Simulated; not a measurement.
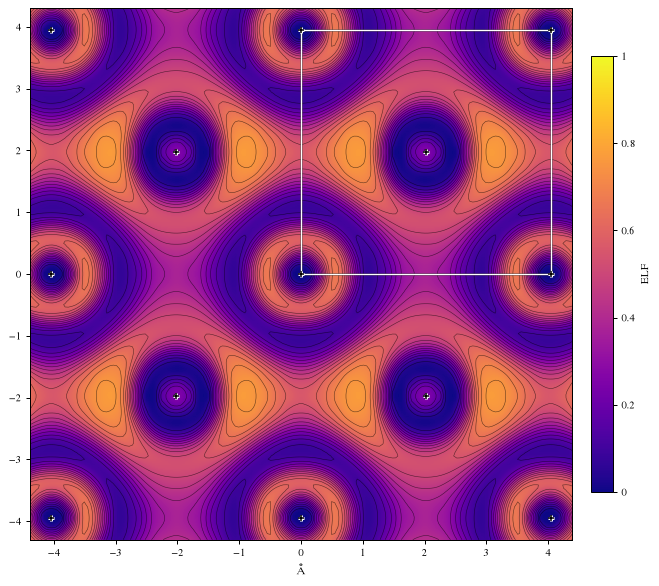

The electron localisation function on a plane through atoms (crosses mark nuclei in the plane).

Computed with DFT PBEsol, scalar-relativistic, plane waves, PAW.

Candidates:
A. TiAl, a = 2.79 Å, b = 2.79 Å, c = 4.04 Å, α = 90.00°, β = 90.00°, γ = 90.00°. Space group P4/mmm; a cell that goes back to a database of computed crystals (as listed there, or changed since), not necessarily the ambient phase; computed without spin polarisation.
B. InGaAs₂, a = 4.14 Å, b = 4.14 Å, c = 5.90 Å, α = 90.00°, β = 90.00°, γ = 90.00°. Space group P-4m2; a cell that goes back to a database of computed crystals (as listed there, or changed since), not necessarily the ambient phase.
C. SrTiO₃ (slab), a = 5.50 Å, b = 5.50 Å, c = 25.11 Å, α = 90.00°, β = 90.00°, γ = 120.00°. Computed without spin polarisation.

> Which system is this?

Candidate A: TiAl on the (11̄0) plane of the conventional cell, which holds Ti and Al. Ti–Al (2.83 Å): the ELF is about 0.35 at the midpoint.

Wall-clock times: PBEsol cell relaxation (2 runs, 2 to 4 atoms), 20 s to 3.7 min each on one thread; PBEsol relaxation (25 atoms), 3.6 min on 4 threads. They ran on various Arm Neoverse and Intel Xeon processors. Each time covers all that its run computed. The hosts were shared, and the program was a development build.
